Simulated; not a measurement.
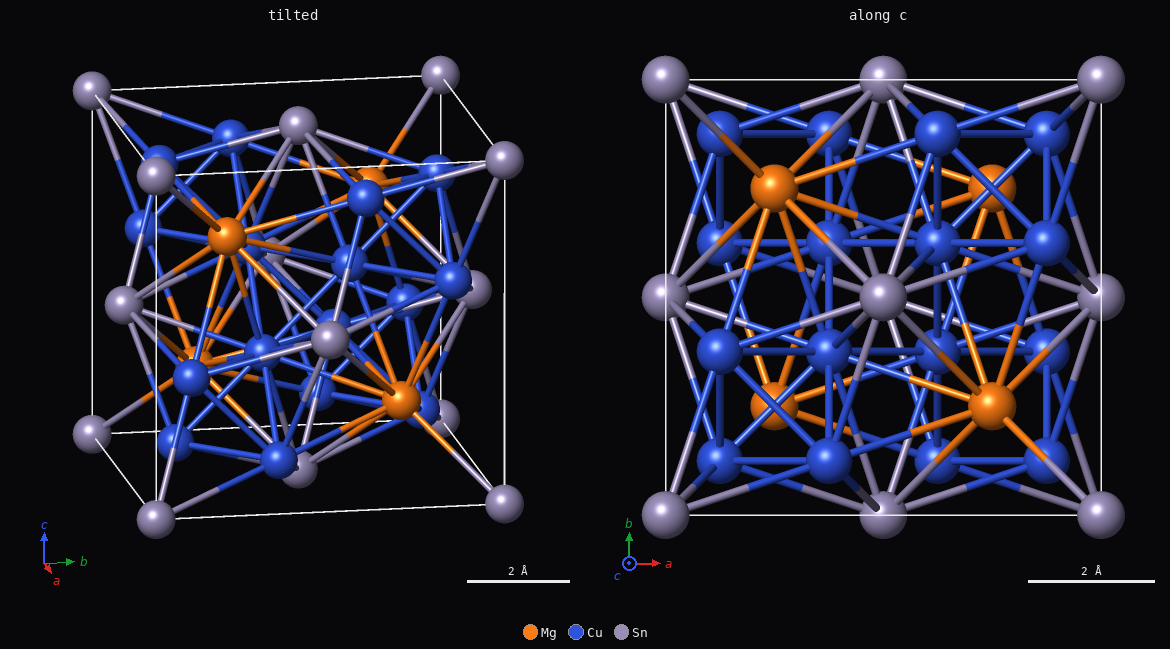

Structure drawing (ball-and-stick), viewed slightly off an axis and along the c axis. The conventional unit cell is drawn as a box. Cell: a = 6.96 Å, b = 6.96 Å, c = 6.96 Å, α = 90.00°, β = 90.00°, γ = 90.00°.

The initial geometry was a structure as deposited in the Crystallography Open Database. Earlier steps of the study, as a rule a relaxation of our own, may have changed the cell and positions, so they can lie some per cent off the listed ones. The program was used for an electronic-structure calculation on it.

**Give a description of the structure.**

The structure is one of MgCu4Sn. The symmetry is that of F-43m (No. 216), on a face-centred cubic lattice. Counting shared atoms by their share gives 4 Mg, 16 Cu, 4 Sn, or 24 atoms. Mg bonds to twelve Cu and four Sn (about 2.9 Å to Cu, 3.0 Å to Sn). Cu is linked to six Cu, three Mg and three Sn (about 2.5 Å to Cu, 2.9 Å to Mg, 2.9 Å to Sn). Around each Sn lie twelve Cu and four Mg (about 2.9 Å to Cu, 3.0 Å to Mg). The bonds build a three-dimensional framework.

Electronic-structure method: unnamed code, DFT PBEsol, scalar-relativistic, plane waves, PAW. Parameters: an energy cutoff of 420 eV, k-points about 0.16 Å⁻¹ apart, Gaussian smearing of 0.1 eV, no spin polarisation.

**How large a gap does the method give, if there is one?**

A metal: bands cross the Fermi level.

**What charge does Bader's analysis assign to each element?**

Mg +1.56 e; Cu -0.37 e; Sn -0.10 e.

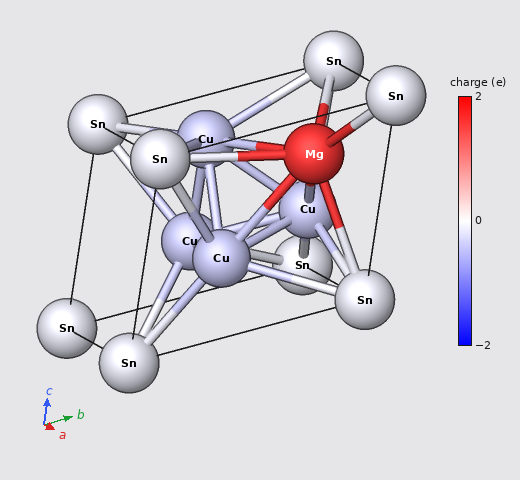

The atoms coloured by those charges. The run's cell of 6 atoms is drawn, so axes and origin can differ from the first picture.

**Does this geometry sit at a stationary point of the energy?**

Yes. All forces vanish to within 0.01 eV/Å. The pressure is 0.0 GPa, close to zero.

Time and hardware: the PBEsol single point behind this (6 atoms in its input) took 3.2 min of wall time on one thread of Arm Neoverse V1, with a peak memory of 0.64 GiB. Launch command: `dft run input.yaml --threads 1 --pin off --max-ram 2560MiB --backend cpu --events-out ev --progress --plain --runs-dir out`. The host was shared with other jobs. The program was a development build.
